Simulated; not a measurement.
## RbOs₂O₆: band-structure calculation (part 1 of 2)

RbOs₂O₆ (18 atoms in the cell), computed with DFT PBEsol, scalar-relativistic, plane waves, PAW, no spin polarisation.

The structure derives from an entry of the Crystallography Open Database.

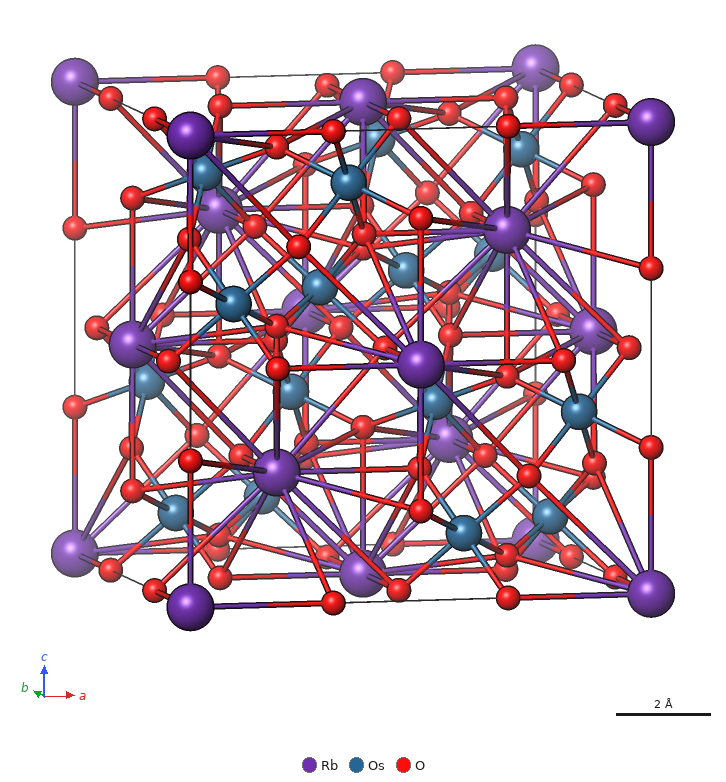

The structure as given in the input (ball-and-stick view of the cell 4 times as large as that of the calculation, set on its symmetry axes, seen slightly off an axis). An atom can appear more than once, as a periodic image.

**Results in brief**

| quantity | value |
| --- | --- |
| outcome | converged |
| space group (tolerance 0.01 Å) | Fd-3m (227) |
| electrons treated | 154 |
| free energy | −58160.7699 eV |
| Fermi energy | 8.733 eV |
| gap on the k-point mesh | none (metallic) |
| pressure | −0.01 GPa |
| largest force (length of the vector) | under 0.001 eV/Å |
| hardware | 4 threads of AMD EPYC (Zen 5), 16 GiB of memory available, shared host |
| wall time | 13 s (CPU time 50 s) |
| peak memory | 1.7 GiB |

**Notes**

Spin–orbit coupling is left out, which matters for Os.

**Input**
```yaml
crystal:
  lattice:
    - [0.0, 5.053907208, 5.053907208]
    - [5.053907208, 0.0, 5.053907208]
    - [5.053907208, 5.053907208, 0.0]
  atoms:
    - { symbol: Rb, position: [0.0, 0.0, 0.0] }
    - { symbol: Rb, position: [0.25, 0.25, 0.25] }
    - { symbol: Os, position: [0.625, 0.625, 0.625] }
    - { symbol: Os, position: [0.125, 0.625, 0.625] }
    - { symbol: Os, position: [0.625, 0.625, 0.125] }
    - { symbol: Os, position: [0.625, 0.125, 0.625] }
    - { symbol: O, position: [0.5602135484, 0.9397864516, 0.9397864516] }
    - { symbol: O, position: [0.6897864516, 0.3102135484, 0.6897864516] }
    - { symbol: O, position: [0.9397864516, 0.5602135484, 0.5602135484] }
    - { symbol: O, position: [0.3102135484, 0.6897864516, 0.3102135484] }
    - { symbol: O, position: [0.9397864516, 0.5602135484, 0.9397864516] }
    - { symbol: O, position: [0.6897864516, 0.6897864516, 0.3102135484] }
    - { symbol: O, position: [0.5602135484, 0.9397864516, 0.5602135484] }
    - { symbol: O, position: [0.3102135484, 0.3102135484, 0.6897864516] }
    - { symbol: O, position: [0.6897864516, 0.3102135484, 0.3102135484] }
    - { symbol: O, position: [0.9397864516, 0.9397864516, 0.5602135484] }
    - { symbol: O, position: [0.3102135484, 0.6897864516, 0.6897864516] }
    - { symbol: O, position: [0.5602135484, 0.5602135484, 0.9397864516] }
basis:
  ecutwfc: 420
kpoints:
  mp_grid: { grid: [6, 6, 6] }
  band_path:
    path:
      - [[0.0, 0.0, 0.0], [0.5, 0.0, 0.5], [0.625, 0.25, 0.625]]
      - [[0.375, 0.375, 0.75], [0.0, 0.0, 0.0], [0.5, 0.5, 0.5], [0.5, 0.25, 0.75], [0.5, 0.0, 0.5]]
    npoints: 10
hamiltonian:
  xc: pbesol
scf:
  occupations: { method: gaussian, width: 0.1 }
  n_extra_bands: 45
output:
  forces: true
  stress: true
  eigenvalues: true
  populations: true
  dos: { projected: true, de: 0.02, nscf_kmesh: { grid: [9, 9, 9] } }
  bader: false
  write_density: true
  write_potential: true
  elf: true
  volumetric_format: npy
```

Launch command:
```bash
dft run input.yaml --threads 4 --pin off --max-ram 10240MiB --backend cpu --events-out ev --progress --plain --runs-dir out
```

**The program's output**
```
scf.n_extra_bands = 45 over 77 filled bands (N_el = 154.0): the run solves 122 bands
Engine: dft, x86_64-unknown-linux-gnu
Pseudopotentials: kind: paw
Pseudopotential: Rb, paw, valence charge 9, recommended cutoff 420 eV (normal), Rb.paw
Pseudopotential: Os, paw, valence charge 16, recommended cutoff 420 eV (normal), Os.paw
Pseudopotential: O, paw, valence charge 6, recommended cutoff 420 eV (normal), O.paw
Functional definition: PBEsol
  exchange = pbesol_x
  correlation = pbesol_c
Crystal: 18 atoms, lattice volume = 258.174 Å³
Basis set: ecut = 420 eV, 5029 PW (Γ), exchange–correlation on 96×96×96 points (8 copies of the dense FFT grid, shifted against one another)
Bands: 122, of which v1, the nominal top of the filled ones, is band 77 counted from 1 (76 counted from 0)
Symmetry: 48 space group operations
Space group: Fd-3m (ITA 227), of the structure as read, at distance tolerance 6.4e-5 Å
k-points: 16 of 216
Non-local potential: Rb, projectors of the file, l = 0: 3, l = 1: 2, l = 2: 2
Non-local potential: Os, projectors of the file, l = 0: 3, l = 1: 2, l = 2: 2, l = 3: 1
Non-local potential: O, projectors of the file, l = 0: 2, l = 1: 2, l = 2: 1
PAW form: soft (Blöchl's): semilocal exchange-correlation on the pseudo side does not see the compensation charge
PAW frozen core: Rb, regenerated for the run's functional, and the local potential with it (the file was generated under x = pbe(κ = 0.804, μ = 0.2195149727645171), c = pbe(β = 0.06672455060314922))
PAW frozen core: Os, regenerated for the run's functional, and the local potential with it (the file was generated under x = pbe(κ = 0.804, μ = 0.2195149727645171), c = pbe(β = 0.06672455060314922))
PAW frozen core: O, regenerated for the run's functional, and the local potential with it (the file was generated under x = pbe(κ = 0.804, μ = 0.2195149727645171), c = pbe(β = 0.06672455060314922))
PAW one-centre angular grid: Rb, 110 points (default); XC on 64 Gauss nodes
PAW one-centre angular grid: Os, 590 points (default); XC on 64 Gauss nodes
PAW one-centre angular grid: O, 110 points (default); XC on 64 Gauss nodes
Initial density: superposition of atomic densities (neutral atoms: chi_scale 0, normalization atom), corrected by the library's trained network
Initial wavefunctions: pseudopotential atomic-orbital guess
Functional: x = pbesol(κ = 0.804, μ = 0.12345679012345678), c = pbesol(β = 0.046)
SCF iter   1: F=—  HF=-58160.813339 eV  |F-HF|=—  |Δ(HF+E_count)|=         —  Δρ=1.10e-2  dr2=1.65e-1  ethr=1.77e-3  ⟨swp⟩=5.5  Hψ=7938  notcnv=0  defer=378
preconditioner: auto → LDOS  [insulator: Δε(μ)=0.102 eV  Ē_g=16.497 eV  σ=0.100 eV  W_gap=0.50  n_scr=64 (ndim 8)  ℏωp=25.5 eV  f_vac=0.143  D(μ)=6.47/eV (n_scr^D=50)  ε∞_Penn≈3.4  β→1.0]
SCF iter   2: F=—  HF=-58160.786004 eV  |F-HF|=—  |Δ(HF+E_count)|=   2.73e-2  Δρ=5.95e-3  dr2=4.86e-2  ethr=1.07e-4  ⟨swp⟩=2.0  Hψ=3408  notcnv=0  defer=608
SCF iter   3: F=—  HF=-58160.770305 eV  |F-HF|=—  |Δ(HF+E_count)|=   1.57e-2  Δρ=5.34e-4  dr2=4.98e-4  ethr=3.16e-5  ⟨swp⟩=2.0  Hψ=2289  notcnv=0  defer=608
SCF iter   4: F=—  HF=-58160.770263 eV  |F-HF|=—  |Δ(HF+E_count)|=   4.26e-5  Δρ=1.08e-4  dr2=2.68e-5  ethr=3.23e-7  ⟨swp⟩=2.0  Hψ=2291  notcnv=0  defer=608
SCF iter   5: F=—  HF=-58160.769940 eV  |F-HF|=—  |Δ(HF+E_count)|=   3.23e-4  Δρ=2.67e-5  dr2=9.74e-7  ethr=1.74e-8  ⟨swp⟩=2.0  Hψ=2285  notcnv=0  defer=608
SCF iter   6: F=—  HF=-58160.769940 eV  |F-HF|=—  |Δ(HF+E_count)|=   2.51e-7  Δρ=6.77e-6  dr2=1.18e-7  ethr=6.49e-11  ⟨swp⟩=16.9  Hψ=16509  notcnv=0
SCF iter   7: F=-58160.769940 eV  HF=-58160.769940 eV  |F-HF|=3.26e-9  |Δ(HF+E_count)|=   1.32e-8  Δρ=1.58e-6  dr2=5.19e-9  ethr=6.49e-11  ⟨swp⟩=8.2  Hψ=9957  notcnv=0
SCF 1 converged in 7 iterations: F = -58160.769940 eV  dr2 = 5.19e-9
  greatest PAW one-centre occupation: 1.000 electrons in one spin orbital (limit 2), on the Os atom at site 5 (counted from 0), in its partial waves of l = 0
NSCF: frozen V_eff on 62 k-points
NSCF: frozen V_eff on 35 k-points
SCF converged after 7 iterations
Free energy (F): -58160.769940 eV
Harris-Foulkes:  -58160.769940 eV  (|F-HF|=3.26e-9)
Internal energy: -58160.737398 eV  (E = F + TS)
E sigma→0 (E₀):  -58160.753669 eV
Entropy (-TS):   -0.032542 eV (-1.808 meV/atom)
Fermi energy:    8.732524 eV
--- Per-component energies (eV) ---
  E_band       = -1549.738659
  E_kinetic    = 4703.163371
  E_local      = -15769.413090  (includes V_loc(G=0)·N_el)
  E_nonlocal   = 939.892174
  E_hartree    = 6215.360533
  E_xc         = -2176.381965
  E_vxc        = -2506.585731  (∫ρ·V_xc dr)
  E_paw        = -42483.382572  (= ΣΔE_a)
  E_vpaw       = -1347.547005  (= ΣTr[D̂ρ^β])
  E_aug_tail   = 0.028961  (compensation charges beyond the density's cutoff)
  E_ewald      = -9591.667340
  E_core_change = 1.662528  (= ΣΔE_core)
  E_smearing   = -0.032542  (= −TS)
  E_closure    = 0.000000  (closes the sum)
  Σ components = -58160.769940   (vs F -58160.769940, Δ=0.00e0)
--- Forces (eV/Å), atoms counted from 1 ---
  atom   1  Rb    -0.00000000     0.00000000    -0.00000000
  atom   2  Rb    -0.00000000     0.00000000    -0.00000000
  atom   3  Os     0.00000000    -0.00000000    -0.00000000
  atom   4  Os     0.00000000    -0.00000000    -0.00000000
  atom   5  Os     0.00000000     0.00000000    -0.00000000
  atom   6  Os     0.00000000    -0.00000000    -0.00000000
  atom   7  O     -0.00005457    -0.00000000     0.00000000
  atom   8  O      0.00000000    -0.00005457    -0.00000000
  atom   9  O      0.00005457    -0.00000000     0.00000000
  atom  10  O     -0.00000000     0.00005457    -0.00000000
  atom  11  O      0.00000000    -0.00005457     0.00000000
  atom  12  O      0.00000000     0.00000000    -0.00005457
  atom  13  O     -0.00000000     0.00005457     0.00000000
  atom  14  O      0.00000000     0.00000000     0.00005457
  atom  15  O      0.00005457     0.00000000     0.00000000
  atom  16  O      0.00000000     0.00000000    -0.00005457
  atom  17  O     -0.00005457    -0.00000000     0.00000000
  atom  18  O     -0.00000000     0.00000000     0.00005457
  max |Σ_I F_I| component: 5.55e-17 eV/Å
--- Stress (GPa, compression-positive) ---
       -0.010932       0.000000       0.000000
        0.000000      -0.010932      -0.000000
        0.000000       0.000000      -0.010932
  P = ⅓ Tr σ = -0.0109 GPa (-0.109 kbar)
--- Band table (eV; the first three rows and the last of 16) ---
  k-point 0: bands = ["-79.2381", "-79.2369", "-79.2369", "-79.2369", "-38.7174", "-38.7174", "-38.7134", "-38.7134", "-38.7134", "-38.6844", "-38.6844", "-38.6844", "-38.5960", "-38.5328", "-38.5328", "-38.5328", "-17.4758", "-17.4556", "-11.4525", "-10.7281", "-10.7281", "-10.7281", "-10.3733", "-10.3733", "-9.4482", "-9.4207", "-9.4207", "-9.4207", "-9.4058", "-9.4058", "-1.6812", "-1.6812", "-1.6812", "-1.5241", "-1.5241", "-1.5241", "-0.0629", "-0.0629", "-0.0629", "-0.0167", "-0.0167", "-0.0167", "1.0459", "1.4390", "1.4390", "1.4390", "3.9028", "3.9028", "3.9278", "3.9278", "3.9278", "4.0775", "4.1566", "4.1566", "4.1566", "4.2850", "4.2850", "4.2850", "4.5957", "4.5957", "4.5957", "5.3038", "5.3038", "5.3038", "5.7002", "5.7002", "5.8817", "5.8817", "5.8817", "6.0828", "6.0828", "6.0828", "7.6076", "7.6076", "8.0444", "8.0444", "8.0444", "8.9627", "8.9627", "8.9627", "9.6214", "10.3996", "10.3996", "10.3996", "12.2975", "12.2975", "12.8727", "13.2577", "13.2577", "13.2577", "15.2562", "15.2562", "15.2562", "15.9223", "16.2735", "16.2735", "16.2735", "16.4161", "16.4161", "16.5405", "16.5405", "16.5405", "17.7848", "17.7848", "18.2374", "18.4533", "18.6409", "18.6409", "18.6409", "20.8068", "20.8068", "20.8068", "21.8067", "21.8067", "21.8067", "22.2873", "22.2873", "22.2873", "22.3192", "22.3192", "23.4906", "23.5997"]
```
